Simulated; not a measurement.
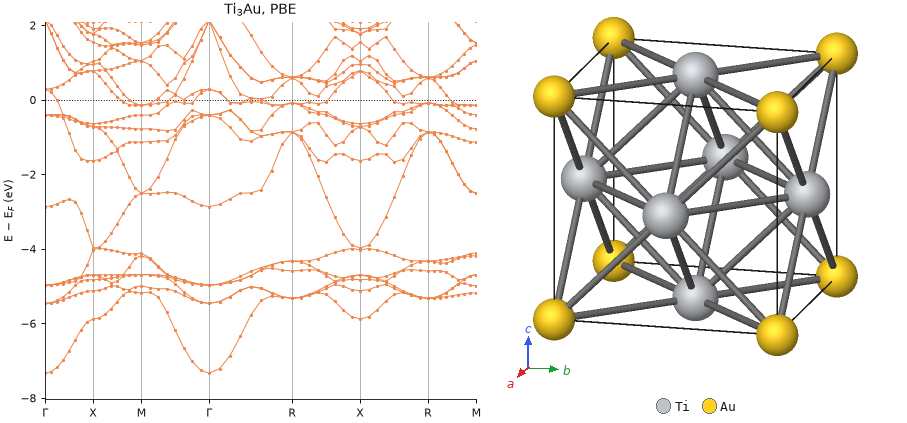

Band structure, beside the structure. Energies are counted from the Fermi level. The path runs straight from each named point to the next.

System: Ti3Au, space group Pm-3m, 4 atoms in the cell.

Computed with an electronic-structure code: DFT, PBE, all-electron LAPW, scalar-relativistic, no spin polarisation, 9×9×9 k mesh.

**Is there a gap at the Fermi level?**

A metal: 3 bands cross the Fermi level along this path.

**Which levels at X lie nearest to the Fermi level?**

At X the nearest levels lie 0.64 eV below and 0.78 eV above the Fermi level.

**On which lines of the path do bands cross the Fermi level?**

Bands cross the Fermi level on every line of the path.

The cell is at −6 GPa in this functional. Spin-orbit coupling is left out, which matters for Au.

The run behind this (4 atoms in its input) took 48 s on one thread (processor not recorded). The program was a development build.
